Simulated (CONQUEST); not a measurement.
**O: 7 runs along one coordinate**

System: O (8 atoms in the cell).
Method: Kohn-Sham DFT of a periodic cell, PBE, PseudoDojo NC PBE, no spin polarisation (CONQUEST 1.3).

The 7 runs differ only in the geometry, by an even scaling of the cell at fixed fractional positions. The structure derives from a Materials Project entry.

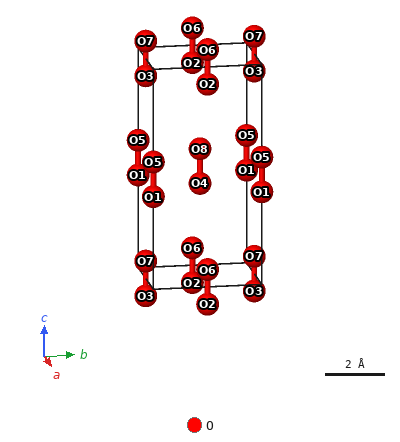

Figure 1. The structure of run 4 (ball-and-stick view of the cell of the calculation, seen slightly off an axis; atoms are numbered from 1 in the order of the input).

### Input of run 4
```
IO.Title O
IO.Coordinates coords.dat
IO.FractionalAtomicCoords T
IO.Iprint 2
IO.Iprint_init 1
General.NumberOfSpecies 1
General.PseudopotentialType hamann
AtomMove.TypeOfRun static
AtomMove.FullStress T
Grid.PointsAlongX 32
Grid.PointsAlongY 40
Grid.PointsAlongZ 96
DM.SolutionMethod diagon
Diag.MPMesh T
Diag.GammaCentred T
Diag.MPMeshX 9
Diag.MPMeshY 7
Diag.MPMeshZ 4
Diag.kT 0.00183747
minE.SCTolerance 1e-6
SC.MaxIters 100
IO.AtomChargeOutput T
%block ChemicalSpeciesLabel
1 16.000 O
%endblock
```

Command:
```bash
Conquest
```

Lattice vectors (Å) and fractional positions of run 4:
```
   3.003546    0.000000    0.000000
   0.000000    3.779770    0.000000
   0.000000    0.000000    7.797674
O   0.000000  0.000000  0.421098
O   0.000000  0.500000  0.921098
O   0.500000  0.000000  0.921098
O   0.500000  0.500000  0.421098
O   0.000000  0.000000  0.578902
O   0.000000  0.500000  0.078902
O   0.500000  0.000000  0.078902
O   0.500000  0.500000  0.578902
```

Run 3 has the same physical settings and fractional positions; its lattice vectors (Å) are:
```
   2.983387    0.000000    0.000000
   0.000000    3.754402    0.000000
   0.000000    0.000000    7.745339
```

### Results, with one run withheld

```tsv
run	volume per atom (Å³)	free energy per atom, from the lowest run given (meV)	pressure (GPa)
1	10.402	14.04	7.09
2	10.623	5.86	4.75
3	10.844	?	?
4	11.066	0.00	−0.91
5	11.287	2.80	−2.78
6	11.508	7.73	−4.48
7	11.730	14.98	−6.03
```

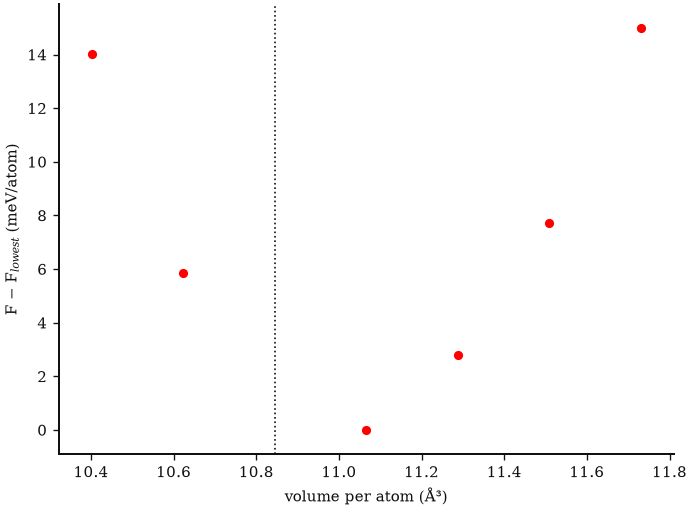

Figure 2. Free energy per atom of the runs given; the dotted line marks run 3.

Estimate the energy of run 3 from the others.

A cubic polynomial in V^(−2/3) (the Birch–Murnaghan form), fitted to the 6 runs given, misses them by at most 0.35 meV per atom. With x = V^(−2/3) − 0.20113 Å⁻², it reads F = 0.43108 − 396.25 x + 2.1799e+05 x² + 8.3608e+05 x³ (meV per atom). At run 3 it gives 1.21 meV per atom, and the run itself gives 0.82. The slope of the fit gives a pressure −dF/dV of 1.86 GPa there, and the run prints 1.97 GPa. The two needn't agree exactly: the fit is approximate, and the printed stress carries an error of its own. The fit has its minimum at 11.012 Å³ per atom, where V d²F/dV² gives 116 GPa. Cell shape and fractional positions are held, so this is the stiffness under even scaling; the relaxed bulk modulus wasn't computed and can be far lower in a crystal of layers, chains or molecules like this one.

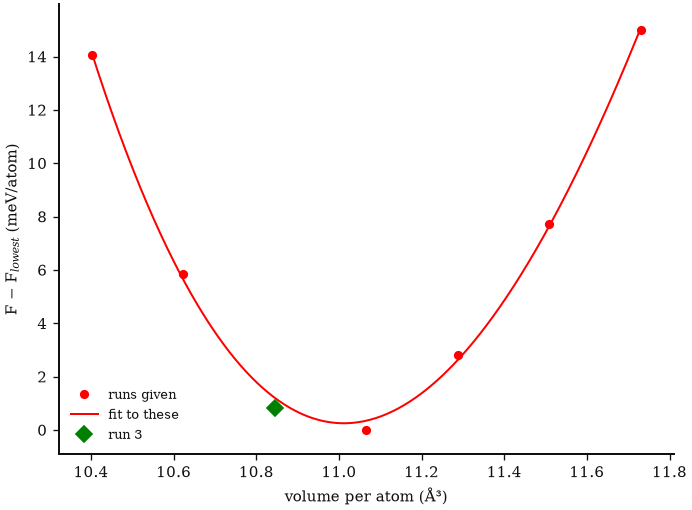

Figure 3. The fit and the withheld run.

### Some lines of the output (run 3)
```
[...]
          DFT Total Energy                 :      -131.547842969287416 Ha
          Free Energy (E-TS)               :      -131.582239039323582 Ha
          DFT Total Energy                 :      -131.578592560450346 Ha
          Free Energy (E-TS)               :      -131.580258710718596 Ha
          DFT Total Energy                 :      -131.579304154335887 Ha
          Free Energy (E-TS)               :      -131.580195415686461 Ha
          DFT Total Energy                 :      -131.579326974453380 Ha
          Free Energy (E-TS)               :      -131.580193652069227 Ha
          DFT Total Energy                 :      -131.579327643607542 Ha
          Free Energy (E-TS)               :      -131.580193433084901 Ha
          DFT Total Energy                 :      -131.579327512284522 Ha
      | Free Energy as E-TS      =      -131.580193433084901 Ha
      |* DFT total energy        =      -131.579327512284522 Ha
    force: Average pressure:      1.96960991 GPa
```

Notes: With a small basis of atomic orbitals these values can differ much from converged plane-wave results.

Run times: 7 timed runs behind this (PBE equation of state) needed 70 to 80 s of wall time each (median 74 s), on one thread of Intel Xeon Platinum 8259CL (Skylake/Cascade Lake). The hosts were shared, so the times are rough.
